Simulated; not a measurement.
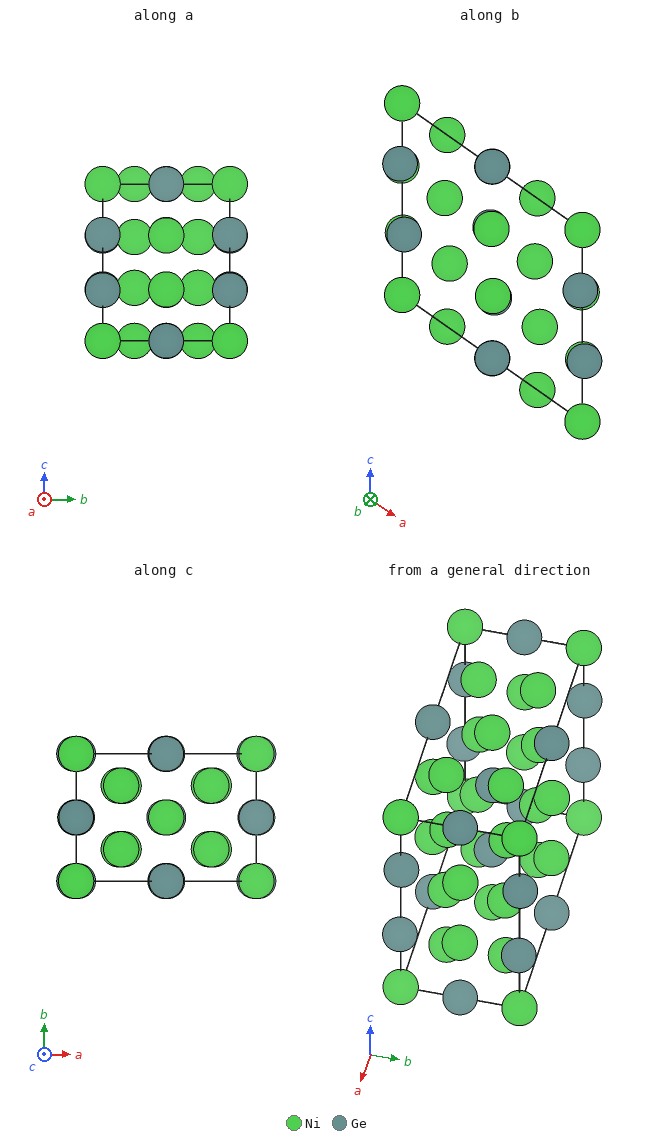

The crystal in a spheres-only representation, seen along the a axis, along the b axis, along the c axis and from a general direction. The frame is the conventional unit cell; atoms at its boundary are shown with their periodic copies.

The lattice constants are a = 8.76 Å, b = 5.06 Å, c = 7.62 Å, α = 90.00°, β = 125.08°, γ = 90.00°.

Q: Count the atoms and give the formula.

A: Ni$_{3}$Ge. The cell holds 18 Ni, 6 Ge, counting shared atoms by their share.

Q: Which of the Bravais lattices applies?

A: Base-centred monoclinic.

It derives from a structure based on an entry of the Materials Project. Earlier steps of the study may have refined or changed the cell and positions. It was set up as input for a calculation with the program.

Cost: a run of the PBE single point behind this (24 atoms in its input) lasted 7.9 s of wall time on 4 threads of Intel Xeon Gold 6455B (Sapphire Rapids), with a peak memory of 0.47 GiB. The host was shared, so the time is rough. The program was a development build.
